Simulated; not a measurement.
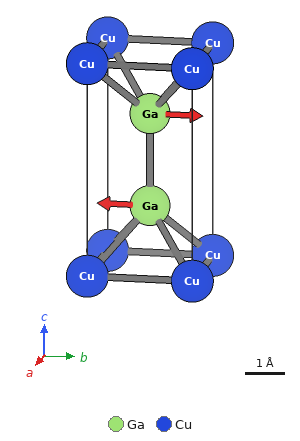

The lowest optical mode of a crystal of Ga2Cu, space group P4/mmm (No. 123), at the zone centre. The red arrows are the displacements of the atoms (eigenvector over the root of the mass), of arbitrary overall length and sign. The picture is a ball-and-stick view of the cell of the calculation, seen slightly off an axis.

Computed with DFT PBEsol, scalar-relativistic, plane waves, PAW.

Input
```yaml
crystal:
  lattice:
    - [2.8035198877, 0.0, 0.0]
    - [0.0, 2.8035198877, 0.0]
    - [0.0, 0.0, 5.7466606065]
  atoms:
    - { symbol: Ga, position: [0.5, 0.5, 0.2834868815] }
    - { symbol: Ga, position: [0.5, 0.5, 0.7165131185] }
    - { symbol: Cu, position: [0.0, 0.0, 0.0] }
basis:
  ecutwfc: 420
kpoints:
  mp_grid: { grid: [16, 16, 8] }
hamiltonian:
  xc: pbesol
scf:
  occupations: { method: fermi_dirac, width: 0.15 }
output:
  eigenvalues: true
phonons:
  method: dfpt
  eigenvectors: true
```

Launched with:
```bash
dft run input.yaml --threads 1 --pin off --max-ram 3072MiB --backend cpu --events-out ev --progress --plain --runs-dir out
```

The frequencies depend somewhat on the k-mesh and the smearing.

Is this crystal at a minimum with respect to the drawn distortion?

Answer. Yes: this softest mode has a real frequency, and so have all others here. That speaks for this wave vector alone: the rest of the zone isn't judged here. This is the E_g mode (doubly degenerate; one member of the set is drawn) at 8.9 meV, the lowest optical level, Raman-active by symmetry. The Cu atoms stay at rest; atoms of one kind move against one another, with no net shift of their sublattice.

A run of the PBEsol phonon calculation behind this took 3.9 min of wall time on one thread of Arm Neoverse V2, with a peak memory of 1.9 GiB. The host was shared with other jobs. The program was a development build.
